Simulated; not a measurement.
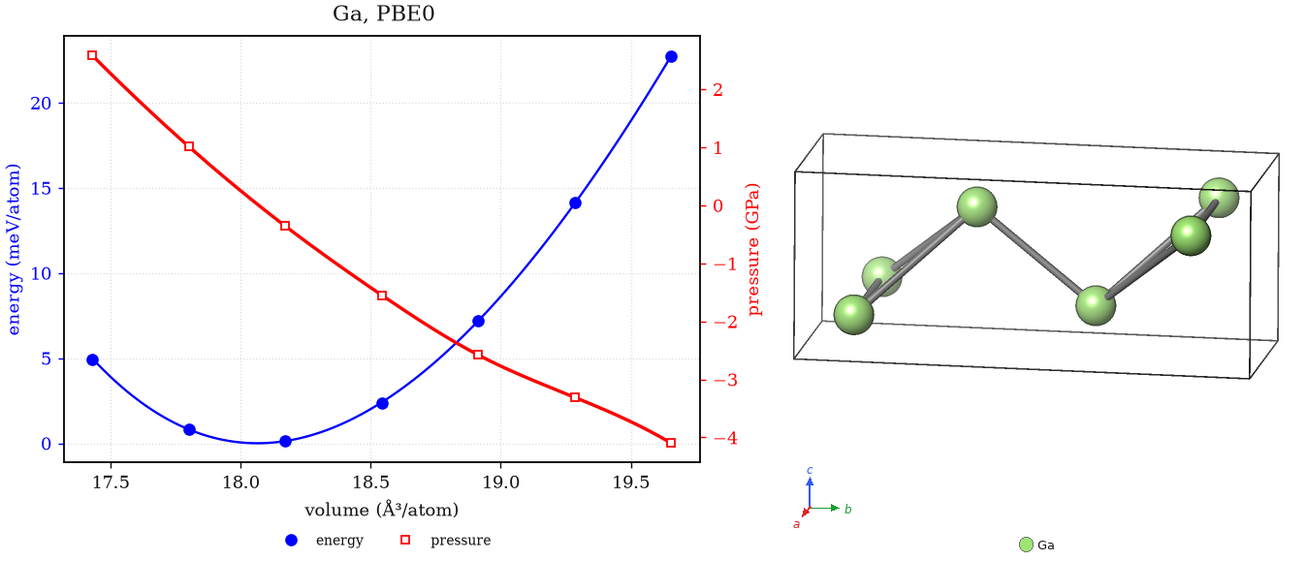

The picture above shows the energy and pressure against volume for Ga, space group C2/c (No. 15). The conventional cell is drawn beside the plot.

Cell as given: a = 4.257 Å, b = 4.257 Å, c = 3.332 Å, α = 90.66°, β = 90.66°, γ = 142.09°; 2 atoms.

Calculation: plane-wave DFT, no spin polarisation; energies at scaled volumes of the given cell, shape and fractions fixed, counted from the fit's minimum, third-order Birch-Murnaghan fit. Level: PBE0.

k mesh 6×6×4; occupations Fermi–Dirac; smearing width 0.05 eV; potentials built-in PAW; wave cutoff 420 eV; density cutoff 1680 eV.

> What equilibrium volume and bulk modulus follow from the curve?

A third-order Birch–Murnaghan fit gives V0 = 18.06 Å³/atom, B0 = 65.2 GPa.

> Read off the course of the pressure.

It falls from 2.58 GPa at volume 17.43 Å³/atom to −4.10 GPa at 19.66 Å³/atom, and changes sign near 18.07 Å³/atom.

Caveats: coarse k mesh; the atomic fractions, and in a volume scan the shape, are frozen while scaling, which makes layered, chain and framework solids too stiff.

The PBE0 equation of state behind this (2 atoms in its input) took 23 min (wall time) on 2 threads of Intel Xeon at 2.5 GHz (Skylake/Cascade Lake). The host was shared with other jobs. The program was a development build.
